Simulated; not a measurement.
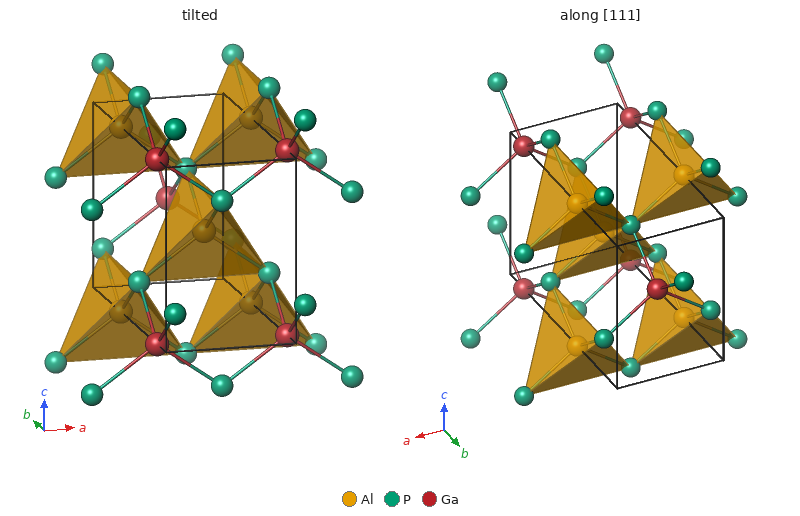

Drawn in the polyhedral manner and seen slightly off an axis and along [111]. The conventional unit cell is drawn as a box. Some atoms of the next cells are drawn as well.

- The material is AlGaP2.
- Its lattice is primitive orthorhombic, its space group Pmn2_1 (No. 31).
- Counting shared atoms by their share gives 2 Al, 2 Ga, 4 P, or 8 atoms.
- The polyhedra are AlP4 tetrahedra; they share corners.
- The neighbours of Al are four P in a tetrahedral arrangement. About every Ga there are four P in a tetrahedral arrangement. P takes two kinds of site: 2a with three Al and one Ga in a tetrahedral arrangement; 2a with three Ga and one Al in a tetrahedral arrangement.
- The bonds build a three-dimensional framework.

Starting structure: a structure based on an entry of the Crystallography Open Database. A relaxation with DFT PBEsol, scalar-relativistic, plane waves, PAW gave the geometry drawn.

Time and hardware: the PBEsol cell relaxation behind this (8 atoms in its input) took 65 s on 2 threads of Arm Neoverse V2, with a peak memory of 0.56 GiB. The host was shared with other jobs. The program was a development build.
